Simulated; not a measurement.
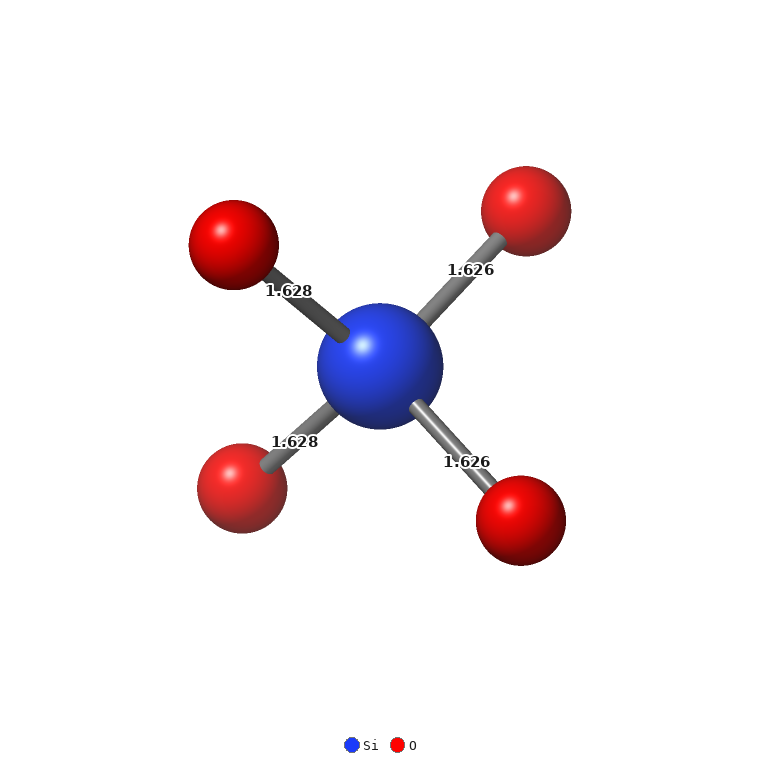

The surroundings of site Si1 (at 0.476, 0.000, 0.667) in SiO₂ (P3_221, No. 154), with bond lengths in Å.

The cell is taken from the end point of a relaxation with DFT, PBE, plane waves, PAW.

```
CELL_PARAMETERS angstrom
5.01832 0.00000 0.00000
-2.50916 4.34600 0.00000
0.00000 0.00000 5.50889
ATOMIC_POSITIONS crystal
Si 0.47637 0.00000 0.66667
Si 0.00000 0.47637 0.33333
Si 0.52363 0.52363 0.00000
O 0.41441 0.25613 0.79428
O 0.74387 0.15828 0.46094
O 0.84172 0.58559 0.12761
O 0.25613 0.41441 0.20572
O 0.15828 0.74387 0.53906
O 0.58559 0.84172 0.87239
```

Bond valence s = exp((R0 − d)/b), R0 fitted to published crystal structures with b = 0.37 Å; R0 in Å: Si4+–O 1.620.

### Calculate the bond-valence sum of Si1 from the bonds drawn.

2 × 0.984 + 2 × 0.979 = 3.93 v.u., against a formal valence of 4: a close match.

### And over the whole structure?

```csv
site,"x, y, z",formal valence,bond-valence sum,difference
Si1,"0.476, 0.000, 0.667",+4,3.96,-0.04
O1,"0.414, 0.256, 0.794",−2,1.98,-0.02
```

These sums include all anions within 5 Å. The global instability index (root mean square of the differences over all atoms) is 0.03 v.u.: little strain. Cells relaxed with PBE tend to have slightly long bonds, which would lower such sums; a cell held at other lengths needn't follow.

Cost: the PBE relaxation behind this (9 atoms in its input) needed 14 s (wall time) on 4 threads of Intel Xeon Platinum 8488C (Sapphire Rapids), with a peak memory of 0.44 GiB. Command: `dft run input.yaml --threads 4 --pin off --max-ram 7372MiB --backend cpu --events-out ev --progress --plain --runs-dir out`. The host was shared, so the time is rough. The program was a development build.
